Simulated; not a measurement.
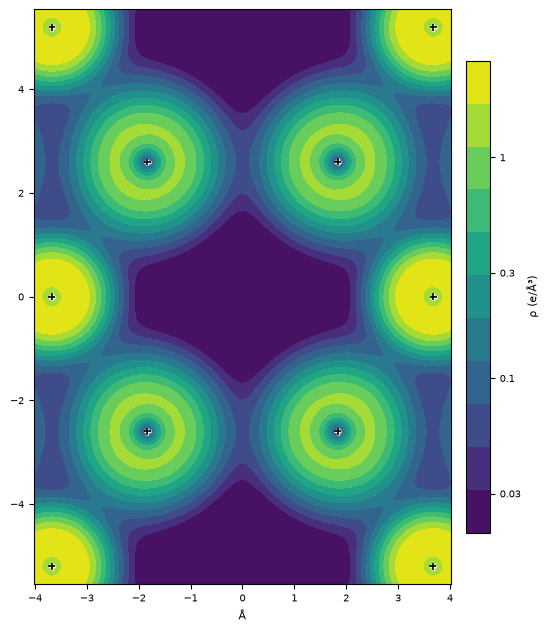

The valence pseudo-density on a plane through atoms (crosses mark nuclei in the plane).

These are results of DFT, PBE, plane waves, PAW, not measurements.

Candidates:
A. SrBr2, a = 7.35 Å, b = 7.35 Å, c = 7.35 Å, α = 90.02°, β = 89.98°, γ = 89.98°. Space group Fm-3m; started from the CdCl2 (3R octahedral) bulk prototype, which need not be the ambient phase.
B. CdTe, a = 4.73 Å, b = 4.73 Å, c = 7.48 Å, α = 90.00°, β = 90.00°, γ = 120.01°. Space group P6₃mc; a cell that goes back to a database of computed crystals (as listed there, or changed since), not necessarily the ambient phase; started from the database structure prototype, which need not be the ambient phase; changed on purpose from its base cell (epitaxial xy strain +2.0%).

> Which system is this?

Candidate A: SrBr2 on the (110) plane of the conventional cell, which holds Sr and Br. Sr–Br (3.18 Å): the density is about 0.13 e/Å³ at the midpoint.

Wall time of the runs: PBE band structure (3 atoms), 6 s on 2 threads of Arm Neoverse N1; PBE single point (4 atoms), 7.6 s on 4 threads of Arm Neoverse V2. Each time covers all that its run computed. The hosts were shared, and the program was a development build.
